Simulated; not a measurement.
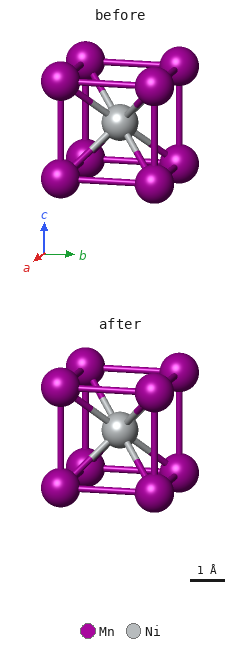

The structure of solid MnNi (set up in P4/mmm) before (top) and after (bottom) a relaxation, at one scale.

A ball-and-stick model of the cell of the calculation, seen slightly off an axis.

Case: biaxial strain in the a-b plane of -2.0 %; c and atoms relaxed.

Method: DFT PBE, scalar-relativistic, plane waves, PAW. Set-up: plane-wave cutoff 420 eV; k-point mesh 14 × 14 × 14; occupations gaussian; smearing width 0.1 eV; collinear spin; cell relaxed at fixed a, b, gamma; force threshold 0.008 eV/Å; at most 40 steps.

Question: What changed between the two?

Answer: After 2 accepted moves (3 points after the start) the energy has fallen by 10.1 meV per cell of the calculation. All forces vanish by symmetry, so only the cell relaxes. The pressure goes from 4.40 to −0.05 GPa. The SCF was repeated once at an unchanged geometry on a basis and grid sized afresh for the cell, which shifted the energy by 0.3 meV per cell of the calculation at most. No atom moves by more than 0.005 Å relative to the cell. The volume changes by +2.9 %, with a = b unchanged at 2.863 Å, c 2.949 → 3.034 Å (+2.9 %). Some distances before and after: Ni–Ni 2.949 → 3.034 Å, Mn–Mn 2.949 → 3.034 Å, Mn–Ni 2.505 → 2.530 Å. The space group stays P4/mmm (No. 123).

Run time: the PBE cell relaxation behind this (2 atoms in its input) took 1.8 min of wall time on one thread (processor not recorded). The program was a development build.
